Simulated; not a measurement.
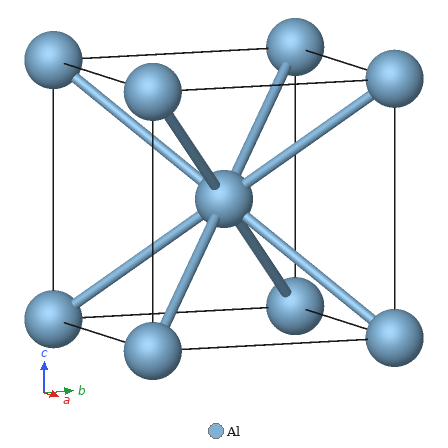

System: Al, space group Im-3m (No. 229). The picture shows the conventional cell.

Structure:
```yaml
crystal:
  lattice:
    - [-1.59122, 1.59122, 1.59122]
    - [1.59122, -1.59122, 1.59122]
    - [1.59122, 1.59122, -1.59122]
  atoms:
    - { symbol: Al, position: [0.00000, 0.00000, 0.00000] }
```

Calculation: plane-wave DFT, no spin polarisation; energies at scaled volumes of the given cell, shape and fractions fixed, counted from the fit's minimum, third-order Birch-Murnaghan fit. Level: r2SCAN.

- k mesh: 12×12×12
- occupations: Fermi–Dirac
- smearing width: 0.05 eV
- potentials: built-in PAW
- wave cutoff: 500 eV
- density cutoff: 2000 eV

Describe the result: the energy and pressure against volume. The volume takes the values 15.15, 15.47, 15.79, 16.12, 16.44, 16.76, 17.08 Å³/atom.

A third-order Birch–Murnaghan fit gives V0 = 16.20 Å³/atom, B0 = 81.8 GPa and B′ = 4.7. The energy is 19.74 meV/atom at volume 15.15 Å³/atom and 11.12 meV/atom at 17.08 Å³/atom; the lowest computed point is at volume 16.12 Å³/atom (0.11 meV/atom). The pressure falls from 6.41 GPa at volume 15.15 Å³/atom to −3.83 GPa at 17.08 Å³/atom, and changes sign near 16.20 Å³/atom.

```
volume (Å³/atom)  energy (meV/atom)  pressure (GPa)
           15.15              19.74            6.41
           15.47               9.11            4.19
           15.79               2.71            2.20
           16.12               0.11            0.42
           16.44               0.88           -1.16
           16.76               4.66           -2.57
           17.08              11.12           -3.83
```

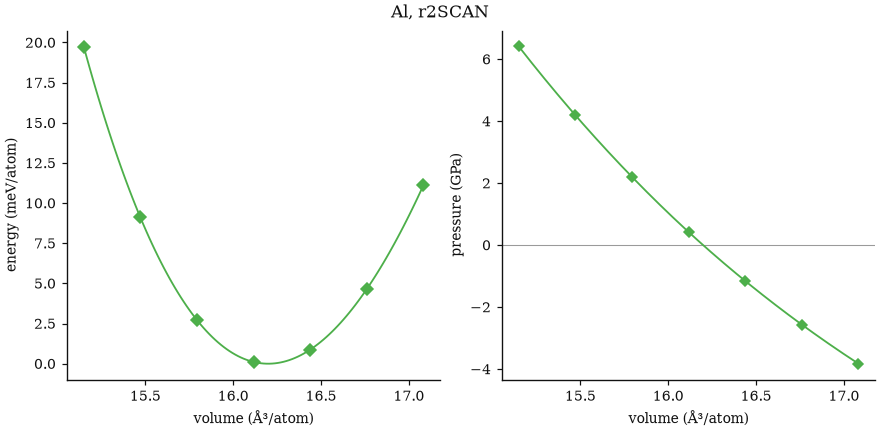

Timing: the r2SCAN equation of state behind this needed 9.3 s of wall time on 2 threads of AMD EPYC 7R43 (Zen 3). The host was shared, and the program was a development build.
